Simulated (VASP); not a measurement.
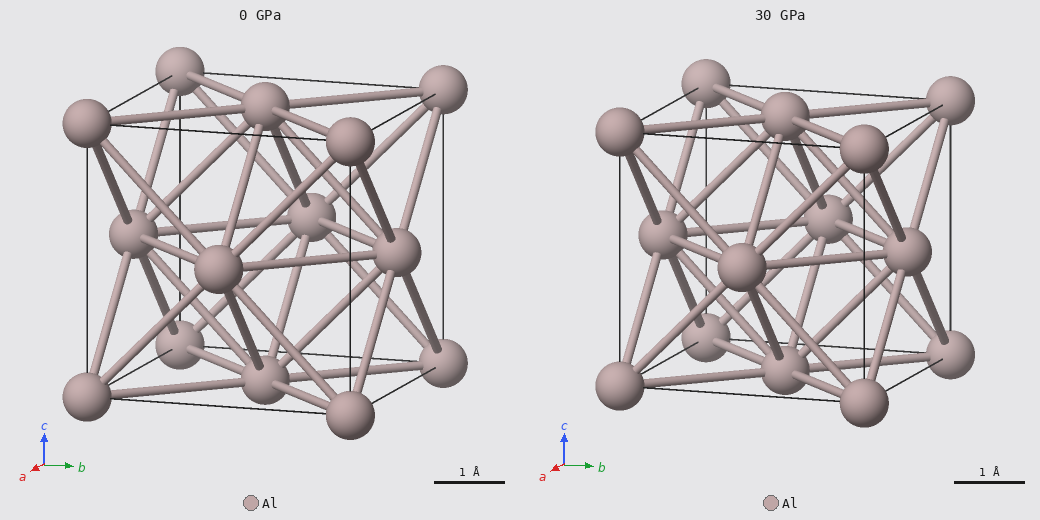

Al, face-centred cubic (Cu type), space group Fm-3m (No. 225), relaxed (cell and atoms) under a series of hydrostatic pressures; the conventional cell is drawn at the lowest and the highest, to one scale (sticks follow a distance rule). The start was a measured structure from the Crystallography Open Database.

Alike in all runs: VASP 6.6.1; functional PBEsol; VASP's PAW PBE potentials, release 64 (Al); cutoff 600 eV; k mesh 11 × 11 × 11 on the run's cell of 1 atom; occupations fermi-dirac, width 0.05 eV; no spin polarisation; no spin-orbit coupling.

| pressure (GPa) | volume (Å³/atom) | a (Å) |
| --- | --- | --- |
| 0.0 | 16.215 | 4.018 |
| 2.0 | 15.849 | 3.987 |
| 5.0 | ? | ? |
| 10.0 | 14.712 | 3.890 |
| 20.0 | 13.709 | 3.799 |
| 30.0 | 12.971 | 3.730 |

**What equation of state do the given rows imply, and what volume does it predict for the missing row?**

The fit gives V0 = 16.22 Å³/atom, B0 = 83 GPa and B0′ = 4.3, which puts the volume at 5.0 GPa at 15.37 Å³/atom. The run gave volume 15.370 Å³/atom; a 3.947 Å.

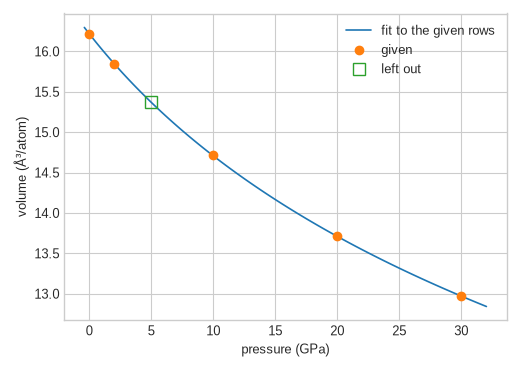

Volume against pressure, with the fit. The structure was kept in its own symmetry, so a change to another phase within this range wouldn't be seen.

Caveat: the PAW data sets were made with another functional, which shifts forces and pressure a little.

Run times: 6 timed runs behind this (PBEsol cell relaxation) took 3.9 to 9.6 s of wall time each (median 5.7 s), on one MPI rank of Intel Xeon 6975P-C (Granite Rapids). Launch command: `mpirun -np 1 vasp_std > vasp.out`. The hosts were shared with other jobs.
